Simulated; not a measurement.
# N: what the fields show

Input

```
crystal:
  lattice:
    - [3.5792593765, 0.0, 0.0]
    - [-1.7896296883, 3.0997295467, 0.0]
    - [0.0, 0.0, 7.6409886428]
  atoms:
    - { symbol: "N", position: [0.3333333333, 0.6666666667, 0.321576074] }
    - { symbol: "N", position: [0.3333333333, 0.6666666667, 0.178423926] }
    - { symbol: "N", position: [0.6666666667, 0.3333333333, 0.821576074] }
    - { symbol: "N", position: [0.6666666667, 0.3333333333, 0.678423926] }
kpoints:
  mp_grid: { grid: [6, 6, 2] }
hamiltonian:
  xc: pbesol
scf:
  occupations: { method: fixed }
  n_extra_bands: 5
output:
  forces: true
  stress: true
  eigenvalues: true
  write_density: true
  write_potential: true
  elf: true
  volumetric_format: npy
```

Launched as:

```sh
dft run input.yaml --threads 4 --pin off --max-ram 4608MiB --backend cpu --events-out ev --progress --plain --runs-dir out
```

Below, planes, directions and counts refer to the conventional cell (a = 3.58 Å, b = 3.58 Å, c = 7.64 Å, α = 90.00°, β = 90.00°, γ = 120.00°).

Space group P6₃/mmc; a cell that goes back to a database of computed crystals (as listed there, or changed since), not necessarily the ambient phase; started from the database structure prototype, which need not be the ambient phase; not relaxed (largest force 0.9 eV/Å).

The calculation used DFT, PBEsol, plane waves, PAW.

In a PAW calculation such maps are meaningful between the atoms, not at the nuclei.

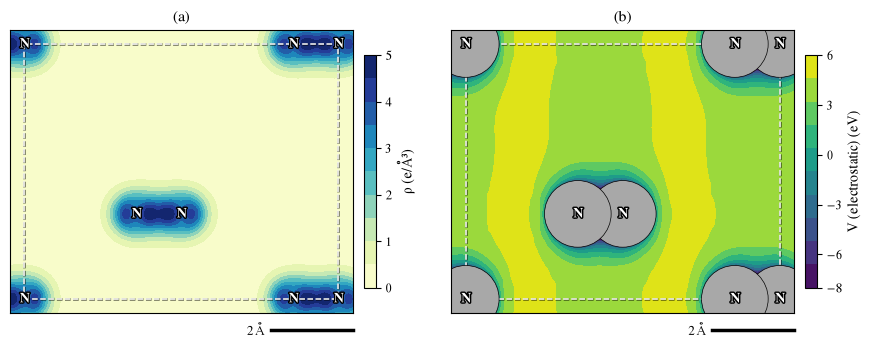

Figure 1. (a) valence pseudo-density; (b) electrostatic potential (local pseudopotential plus Hartree) felt by an electron on the (110) plane of the conventional cell. Grey discs cover the atomic cores in the potential map.

> Interpret the plot.

Atoms in the plane: N.
N–N (1.09 Å): ρ at the midpoint is about 4.7 e/Å³.
The density dies away to nearly zero in the voids.
Outside the cores the potential energy rises away from the atoms and is highest about 1.6 Å from the nearest atoms; its zero is arbitrary.

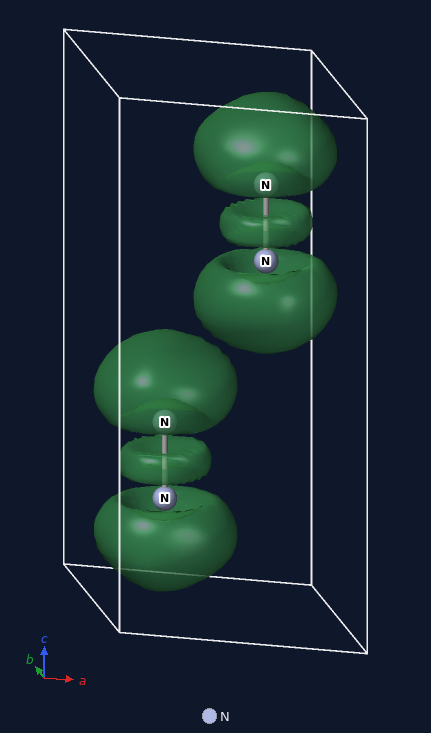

Figure 2. Isosurface of the ELF at 0.75 (green), seen slightly off an axis. Only the valence region is drawn (cores and ρ < 0.01 e/Å³ removed). Sticks mark near contacts.

> Where are the electrons localised?

At this value the surface marks out two regions between bonded N–N atoms (shared pairs) and four lobes on N, pointing away from the bonds (lone pairs), counted in one cell of 4 atoms. Regions shared between cells count once.


N–N (1.09 Å): the ELF peaks at about 0.85 between the atoms (inside overlapping PAW spheres, so only a guide) (a short, multiple covalent bond).

> Metal or insulator at this level of theory?

It is gapped, with a Kohn–Sham gap of 7.0 eV on the k-point mesh (the band edges may lie off the mesh, which would make the gap smaller).

The PBEsol single point behind this (4 atoms in its input) took 1 s of wall time on 4 threads of Arm Neoverse N1, with a peak memory of 0.36 GiB. The host was shared, and the program was a development build.
